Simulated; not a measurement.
System: C, space group R-3m (No. 166).

Structure:
```cif
data_structure
_symmetry_space_group_name_H-M 'P 1'
_symmetry_Int_Tables_number 1
_cell_length_a 3.6384
_cell_length_b 3.6384
_cell_length_c 3.6384
_cell_angle_alpha 39.602
_cell_angle_beta 39.602
_cell_angle_gamma 39.602
_cell_volume 17.62
loop_
_atom_site_label
_atom_site_type_symbol
_atom_site_fract_x
_atom_site_fract_y
_atom_site_fract_z
_atom_site_occupancy
C1 C 0.83341 0.83341 0.83341 1
C2 C 0.16659 0.16659 0.16659 1
```

How it was computed, with an electronic-structure code: third-order Birch-Murnaghan fit to density functional energies at scaled volumes of the given relaxed cell, shape and atoms relaxed at each volume (as far as symmetry leaves them free); energies count from the fitted minimum; plane waves with PAW datasets, Γ-centred k mesh. Level: PBE with D3(BJ), no spin polarisation.

- wave cutoff: 420 eV
- k mesh: 12×12×12
- occupations: Gaussian
- smearing width: 0.02 eV

What does the calculation give for the energy above the minimum against volume? The volume takes the values 7.753, 8.018, 8.282, 8.546, 8.811, 9.075, 9.339, 9.692 Å³/atom.

A third-order Birch–Murnaghan fit gives V0 = 8.81 Å³/atom, B0 = 34.2 GPa. The energy above the minimum is 22.7 meV/atom at volume 7.753 Å³/atom and 6.1 meV/atom at 9.692 Å³/atom; the lowest computed point is at volume 8.811 Å³/atom (0.0 meV/atom), and no other minimum shows.

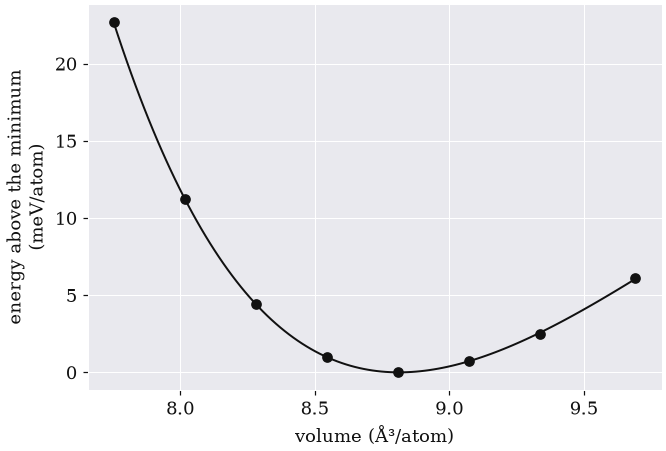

Keep in mind: a crossing between the sampled k points may be missed; coarse k mesh; pressure derivative unusual.

Wall times with 2 atoms in the input, where recorded: PBE+D3(BJ) fixed-volume relaxation (7 runs), 7 to 9.5 s each on one thread of Intel Xeon 6975P-C (Granite Rapids); PBE+D3(BJ) cell relaxation, 23 s on one thread of Intel Xeon Platinum 8375C (Ice Lake). Launch command: `dft run input.yaml --threads 1 --pin off --max-ram 2560MiB --backend cpu --events-out ev --progress --plain --runs-dir out`. This isn't a like-for-like benchmark. The hosts were shared, so the times are rough. The program was a development build.
